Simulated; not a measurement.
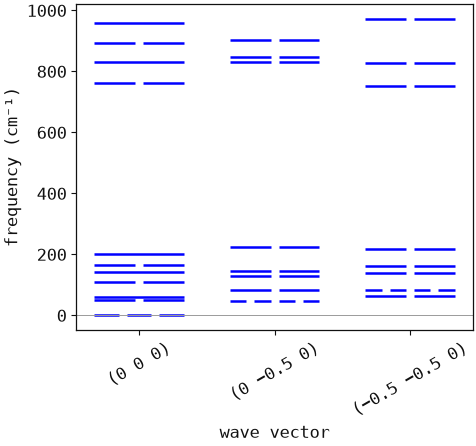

The picture above shows the phonon frequencies at several wave vectors (in fractions of the reciprocal vectors of the given cell). Imaginary frequencies are drawn as negative.

Computed with an electronic-structure code: harmonic phonon frequencies at the irreducible points of a q mesh with atoms at rest in the given cell, q in fractions of the reciprocal cell vectors, no long-range term at q = 0, imaginary frequencies are negative, the first points where there are many; plane waves with PAW datasets. Level: PBE, no spin polarisation.

For which of these solids was it computed?
A. GaP, F-43m (No. 216), 20.9 Å³/atom
B. MoWS₄, P-6m2 (No. 187), 21.8 Å³/atom
C. CaHI, P4/nmm (No. 129), 26.7 Å³/atom

Answer. C, CaHI: modes from 0.0 to 972.6 cm⁻¹. The others give: MoWS₄, modes from 0.0 to 457.8 cm⁻¹; GaP, modes from 0.0 to 372.7 cm⁻¹.

For CaHI, limits of the calculation: response not fully shown to be converged on the k mesh.

For GaP, limits of the calculation: response not fully shown to be converged on the k mesh.

Time and hardware: 3 timed runs behind this (PBE phonon) took 9.4 to 13 min of wall time each, on one thread of various AMD EPYC, Arm Neoverse and Intel Xeon processors. The hosts were shared, so the times are rough. The program was a development build.
